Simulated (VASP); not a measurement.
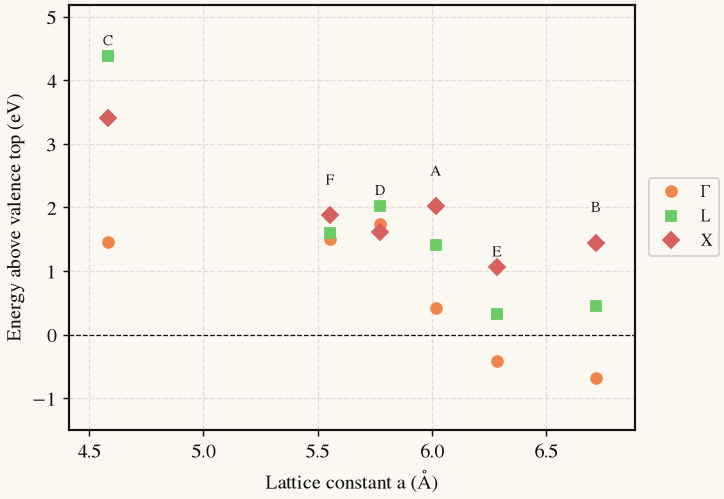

Lowest conduction level at each named k point, counted from the valence-band top at Γ, for six zincblende crystals against the lattice constant, each in the cell that this method relaxed. A negative value at Γ means that the s-like level, then filled, lies under the p-like triplet: the bands are inverted and there is no gap. All by VASP with RPBE, without spin-orbit coupling, no moments; potentials: VASP PAW PBE potentials, release 64 (Ga_d, N); VASP PAW PBE potentials, release 64 (Ga_d, P); VASP PAW PBE potentials, release 64 (Al, As); VASP PAW PBE potentials, release 64 (In_d, P); VASP PAW PBE potentials, release 64 (Sb, Ga_d); VASP PAW PBE potentials, release 64 (In_d, Sb).

> Which letter is which compound? They are GaP, GaN, InP, GaSb, AlAs and InSb.

A is InP; B is InSb; C is GaN; D is AlAs; E is GaSb; F is GaP.

> Does the value at Γ follow the lattice constant?

Loosely: it tends to fall by about 1.1 eV per Å (correlation −0.79). More than one element changes from compound to compound, so size isn't the only cause. The lowest value is −0.69 eV (InSb) and the highest 1.73 eV (AlAs).

> With the valence top at Γ, which of these have their lowest conduction level there too?

GaN, GaP and InP (direct among these points); AlAs has it at X. GaSb and InSb are inverted, with no gap.

| compound | a (Å) | k mesh | Γ (eV) | L (eV) | X (eV) |
| --- | --- | --- | --- | --- | --- |
| GaN | 4.583 | 10×10×10 | 1.45 | 4.38 | 3.40 |
| GaP | 5.553 | 8×8×8 | 1.50 | 1.60 | 1.88 |
| AlAs | 5.773 | 8×8×8 | 1.73 | 2.02 | 1.62 |
| InP | 6.016 | 10×10×10 | 0.42 | 1.42 | 2.02 |
| GaSb | 6.284 | 8×8×8 | −0.42 | 0.33 | 1.06 |
| InSb | 6.717 | 10×10×10 | −0.69 | 0.45 | 1.45 |

The PAW data sets were made with another functional. Spin-orbit coupling is left out, which matters for Sb, In and As. LDA, GGA and most meta-GGA functionals understate gaps. AlAs, InP and InSb: the cell was derived from a database entry in an earlier step, so it needn't be the measured one. The usual form of GaN is wurtzite. The cell was derived from a database entry in an earlier step, so it needn't be the measured one. GaP: measured GaP has its conduction bottom near X; the order of its valleys hangs on the functional and the volume. Measured GaSb has a positive gap at its own volume; this functional understates it. Measured InSb has a positive gap at its own volume; this functional understates it.

Timing: 6 timed runs behind this (RPBE cell relaxation; inputs of 2 atoms) took 19 s to 1.9 min of wall time each (median 64 s), on one MPI rank of various AMD EPYC and Intel Xeon processors. Launch command: `mpirun -np 1 vasp_std > vasp.out`. The hosts were shared, so the times are rough.
